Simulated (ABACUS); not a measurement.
**A series of single points on Er**

System: Er (1 atom in the cell).
Method: Kohn-Sham DFT of a periodic cell, PBE, PseudoDojo NC SR 0.4.1 PBE standard, lanthanides 3+ (f in core), spin-polarised (ABACUS 3.10.1).

The 7 runs differ only in the geometry, by an even scaling of the cell at fixed fractional positions. The structure derives from a Materials Project entry.

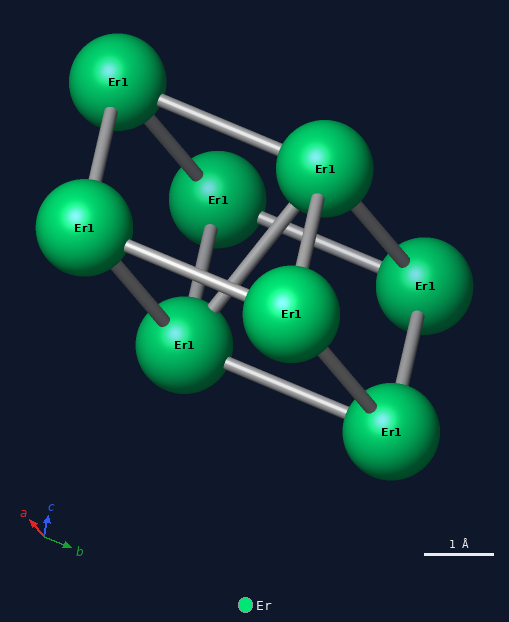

Figure 1. The structure of run 4 (ball-and-stick view of the cell of the calculation, seen at an oblique angle; atoms are numbered from 1 in the order of the input).

**Input of run 4**
```
INPUT_PARAMETERS
suffix              Er
calculation         scf
basis_type          pw
pseudo_dir          ./
symmetry            1
dft_functional      pbe
ecutwfc             57
pseudo_rcut         10
nspin               2
nbands              10
ks_solver           dav
smearing_method     fd
smearing_sigma      0.00367493
scf_thr             1e-08
scf_nmax            100
mixing_type         broyden
mixing_beta         0.4
cal_force           1
cal_stress          1
kpar                4
```

**File STRU of run 4**
```
ATOMIC_SPECIES
Er 167.2590 Er.upf

LATTICE_CONSTANT
1.8897261246

LATTICE_VECTORS
-1.9779384575 1.9779384575 1.9779384575
1.9779384575 -1.9779384575 1.9779384575
1.9779384575 1.9779384575 -1.9779384575

ATOMIC_POSITIONS
Direct

Er
0.0
1
0.0000000000 0.0000000000 0.0000000000 1 1 1 mag 0
```

**File KPT of run 4**
```
K_POINTS
0
Gamma
9 9 9 0 0 0
```

Command:
```bash
OMP_NUM_THREADS=1 mpirun -np 4 abacus > log
```

Lattice vectors (Å) and fractional positions of run 4:
```
  -1.977938    1.977938    1.977938
   1.977938   -1.977938    1.977938
   1.977938    1.977938   -1.977938
Er  0.000000  0.000000  0.000000
```

Run 6 differs from it as follows:
```diff
--1.9779384575 1.9779384575 1.9779384575
-1.9779384575 -1.9779384575 1.9779384575
-1.9779384575 1.9779384575 -1.9779384575
+-2.0039669484 2.0039669484 2.0039669484
+2.0039669484 -2.0039669484 2.0039669484
+2.0039669484 2.0039669484 -2.0039669484
```

**Results, with one run withheld**

| run | volume per atom (Å³) | free energy per atom, from the lowest run given (meV) | pressure (GPa) |
| --- | --- | --- | --- |
| 1 | 29.096 | 9.90 | 2.25 |
| 2 | 29.715 | 3.12 | 1.26 |
| 3 | 30.334 | 0.00 | 0.37 |
| 4 | 30.953 | 0.16 | −0.44 |
| 5 | 31.572 | 3.32 | −1.19 |
| 6 | 32.191 | ? | ? |
| 7 | 32.810 | 17.77 | −2.53 |

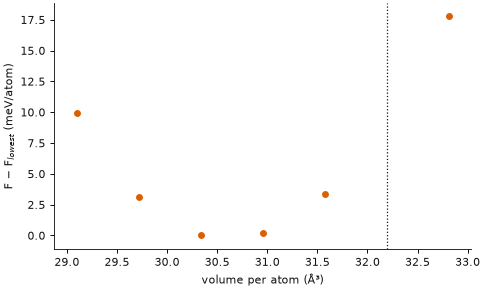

Figure 2. Free energy per atom of the runs given; the dotted line marks run 6.

Estimate the energy of run 6 from the others.

A cubic polynomial in V^(−2/3) (the Birch–Murnaghan form), fitted to the 6 runs given, misses them by at most 0.02 meV per atom. With x = V^(−2/3) − 0.10198 Å⁻², it reads F = −0.29181 − 357.37 x + 8.3776e+05 x² − 2.4914e+06 x³ (meV per atom). At run 6 it gives 9.28 meV per atom, and the run itself gives 9.26. The slope of the fit gives a pressure −dF/dV of −1.88 GPa there, and the run prints −1.89 GPa. The fit has its minimum at 30.610 Å³ per atom, where V d²F/dV² gives 40.6 GPa: the bulk modulus at this level, since symmetry fixes the shape and the positions.

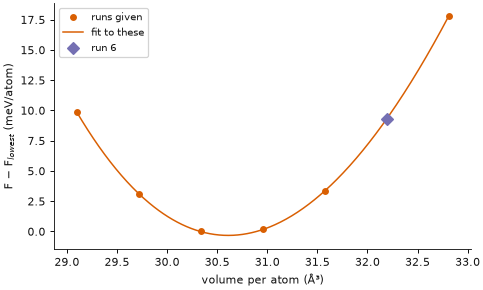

Figure 3. The fit and the withheld run.

**Some lines of the output (run 6)**
```
[...]
 E_Fermi        0.7197450148         9.7926333077
 E_Fermi        0.7167707230         9.7521659927
 E_Fermi        0.7167434418         9.7517948121
 E_Fermi        0.7164322535         9.7475608781
 E_Fermi        0.7162302926         9.7448130589
 E_Fermi        0.7159774427         9.7413728598
 E_Fermi        0.7158288464         9.7393511034
 E_Fermi        0.7157879305         9.7387944148
 E_KS(sigma->0) -90.2779321189       -1228.2942804747
 E_Fermi        0.7157195473         9.7378640129
 final etot is -1228.3049508 eV
 EFERMI = 9.7378640129 eV
 TOTAL-PRESSURE: -18.904011 KBAR
 !FINAL_ETOT_IS -1228.3049507534424265 eV
```

Notes: Points of doubt noted for this run: f electrons in core.

Timing: 7 timed runs behind this (PBE equation of state) took 4.3 to 5.3 s of wall time each (median 4.6 s), on 4 MPI ranks of AMD EPYC 7R13 (Zen 3). The hosts were shared with other jobs.
